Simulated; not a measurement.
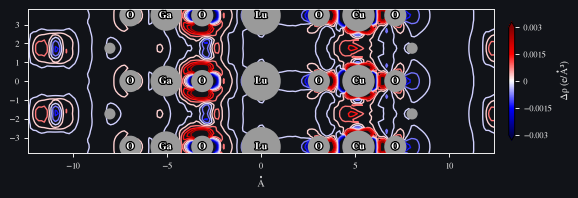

LuGaCuO4: difference of two self-consistent densities at the same geometry, ρ(PBE+U) − ρ(PBE), on the (11̄0) plane of the conventional cell. Grey discs cover the cores, where the PAW densities can't be compared. Cores are masked to 1.0 Å (Lu), 0.8 Å (Ga), 0.9 Å (Cu) and 0.6 Å (O).

Space group R3m; spin-polarised. Effective Hubbard U: 4.0 eV on Cu d. The cell comes from a database of computed structures, not from a measurement.

Both runs: unnamed code, scalar-relativistic, plane waves and PAW, same cutoff, k-points and PAW files (made with PBE).

```yaml
crystal:
  lattice:
    - [3.48884, 0.00000, 0.00000]
    - [-1.74442, 3.02142, 0.00000]
    - [0.00000, 0.00000, 24.08243]
  atoms:
    - { symbol: Lu, position: [0.00000, 0.00000, 0.99701] }
    - { symbol: Lu, position: [0.66667, 0.33333, 0.33035] }
    - { symbol: Lu, position: [0.33333, 0.66667, 0.66368] }
    - { symbol: Ga, position: [0.00000, 0.00000, 0.78720] }
    - { symbol: Ga, position: [0.66667, 0.33333, 0.12053] }
    - { symbol: Ga, position: [0.33333, 0.66667, 0.45387] }
    - { symbol: Cu, position: [0.66667, 0.33333, 0.54535] }
    - { symbol: Cu, position: [0.33333, 0.66667, 0.87868] }
    - { symbol: Cu, position: [0.00000, 0.00000, 0.21202] }
    - { symbol: O, position: [0.66667, 0.33333, 0.62664] }
    - { symbol: O, position: [0.33333, 0.66667, 0.95997] }
    - { symbol: O, position: [0.00000, 0.00000, 0.29331] }
    - { symbol: O, position: [0.00000, 0.00000, 0.70889] }
    - { symbol: O, position: [0.66667, 0.33333, 0.04222] }
    - { symbol: O, position: [0.33333, 0.66667, 0.37556] }
    - { symbol: O, position: [0.66667, 0.33333, 0.45804] }
    - { symbol: O, position: [0.33333, 0.66667, 0.79137] }
    - { symbol: O, position: [0.00000, 0.00000, 0.12471] }
    - { symbol: O, position: [0.00000, 0.00000, 0.86747] }
    - { symbol: O, position: [0.66667, 0.33333, 0.20080] }
    - { symbol: O, position: [0.33333, 0.66667, 0.53413] }
```

### What differs between the two levels of theory?

Against PBE, and outside the masked cores, the largest gain lies at the edge of the masked core of O, and the largest loss lies at the edge of the masked core of Cu.
Bader charges are Lu +2.17, Ga +1.83, Cu +1.07 and O −1.35 to −1.14 e with PBE and Lu +2.17, Ga +1.83, Cu +1.08 and O −1.35 to −1.16 e with PBE+U.
At this volume the pressure is 2 GPa with PBE and 2 GPa with PBE+U.
The integrated |spin density| goes from 1.1 to 1.1 μB in the cell of the calculation.

Of two timed runs behind this (inputs of 7 atoms), the shorter took 5.3 min of wall time and the longer 6.2 min, on 2 threads of Arm Neoverse V1. Launch command: `dft run input.yaml --threads 2 --pin off --max-ram 4096MiB --backend cpu --events-out ev --progress --plain --runs-dir out`. The hosts were shared, so the times are rough. The program was a development build.
